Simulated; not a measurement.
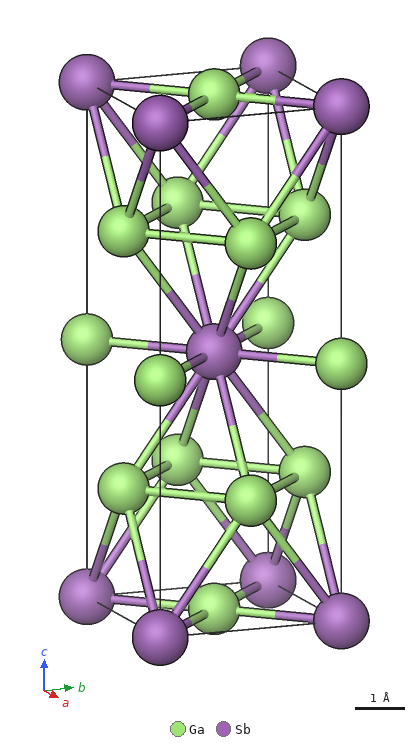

Ball-and-stick drawing of the structure, looking slightly off an axis. Atoms at the boundary of the conventional unit cell (the box) are drawn once for each face, edge or corner they touch. Cell: a = 3.99 Å, b = 3.99 Å, c = 10.78 Å, α = 90.00°, β = 90.00°, γ = 90.00°.

Source of the structure: a structure listed in the Materials Project. Earlier steps of the study may have refined or changed the cell and positions. The program was used for an electronic-structure calculation on it.

Notes on the structure:

The structure is one of Ga3Sb. It is body-centred tetragonal, space group I4/mmm (No. 139). Cell content 6 Ga, 2 Sb; Z = 2. The numbers of neighbours within bonding distance are Ga 4 to 8 (mean 6.7) and Sb 12.

Computational set-up: DFT r2SCAN, scalar-relativistic, plane waves, PAW, plane waves up to 500 eV, k-points about 0.16 Å⁻¹ apart, Gaussian smearing of 0.1 eV, no spin polarisation.

Metal or not?

No gap: in this calculation bands cross the Fermi level.

Predict the Bader charges.

Ga +0.07 to +0.17 e; Sb -0.30 e.

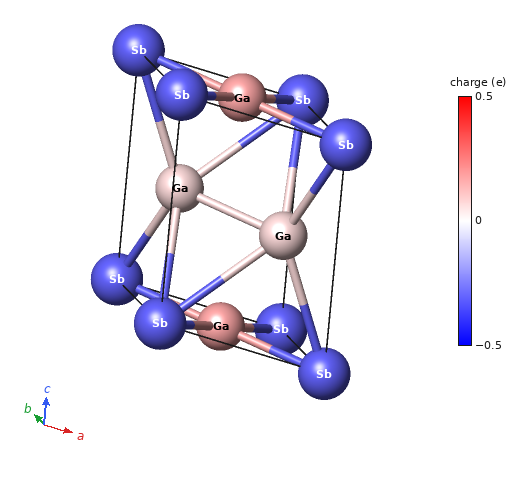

The atoms coloured by those charges. The run's cell of 4 atoms is drawn in a reduced setting, so axes and origin can differ from the first picture.

Can this geometry be taken as optimised?

Yes. All forces vanish to within 0.01 eV/Å. The pressure is 0.0 GPa, close to zero.

Cost: the r2SCAN single point behind this (4 atoms in its input) needed 2.5 min of wall time on one thread of Intel Xeon 6975P-C (Granite Rapids), with a peak memory of 2 GiB. The command was `dft run input.yaml --threads 1 --pin off --max-ram 2560MiB --backend cpu --events-out ev --progress --plain --runs-dir out`. The host was shared, and the program was a development build.
